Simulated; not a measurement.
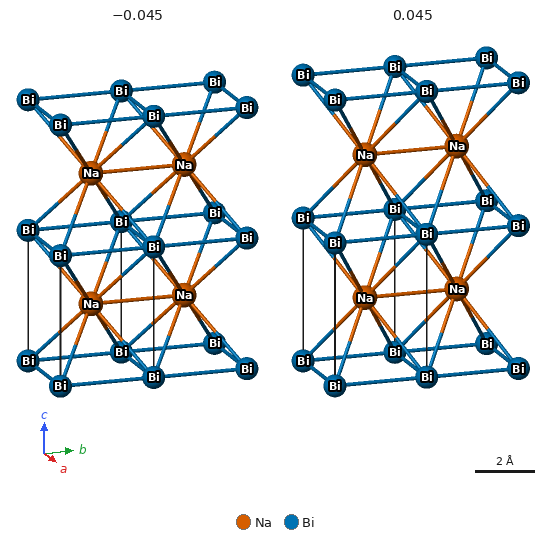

A crystal of NaBi (set up in P4/mmm), under uniaxial strain along c (a, b relaxed, atoms fixed by symmetry), with energies (extrapolated to zero smearing) counted from the relaxed crystal, which is the row at zero. The picture shows the first and the last member. The picture is a ball-and-stick view of the cell of the calculation, repeated 1 × 2 × 2 with one cell outlined, seen slightly off an axis.

Computed with an electronic-structure code: DFT PBEsol, scalar-relativistic, plane waves, PAW. Settings: plane-wave cutoff 420 eV; k-point mesh 12 × 12 × 10; occupations gaussian; smearing width 0.1 eV; no spin polarisation; force threshold 0.008 eV/Å.

| strain | energy (meV/atom) | a (Å) | c (Å) |
| --- | --- | --- | --- |
| −0.045 | 8.92 | 3.400 | 4.676 |
| −0.03 | ? | ? | ? |
| −0.015 | 1.15 | 3.374 | 4.823 |
| 0.0 | 0.00 | 3.364 | 4.897 |
| 0.015 | 0.87 | 3.358 | 4.970 |
| 0.03 | 3.79 | 3.353 | 5.044 |
| 0.045 | 8.46 | 3.347 | 5.117 |

**Fill in the missing row.**

A parabola through three neighbouring rows (−0.045, −0.015, 0.0) gives, with Lagrange weights, (0.3333)(8.92) + (1.0000)(1.15) + (−0.3333)(0.00) = 4.12 meV/atom. The calculation gives 4.24 meV/atom (a = 3.386 Å, c = 4.750 Å). The estimate is 0.12 meV/atom too low. From the first member to the last: Bi–Na 3.354 → 3.485 Å, Bi–Bi 3.400 → 3.347 Å, Na–Na 3.400 → 3.347 Å.

The whole series:

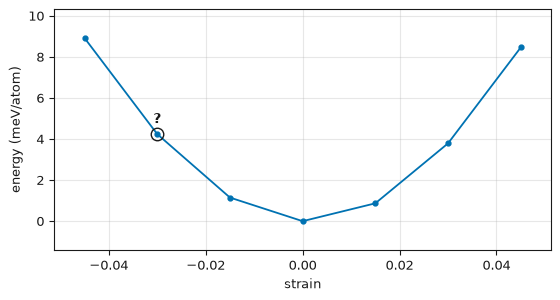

Wall time of the runs with 2 atoms in the input, where recorded: PBEsol single point, 4.5 s; PBEsol cell relaxation (6 runs), 10 to 15 s each. They ran on one thread (processor not recorded). This isn't a like-for-like benchmark. The program was a development build.
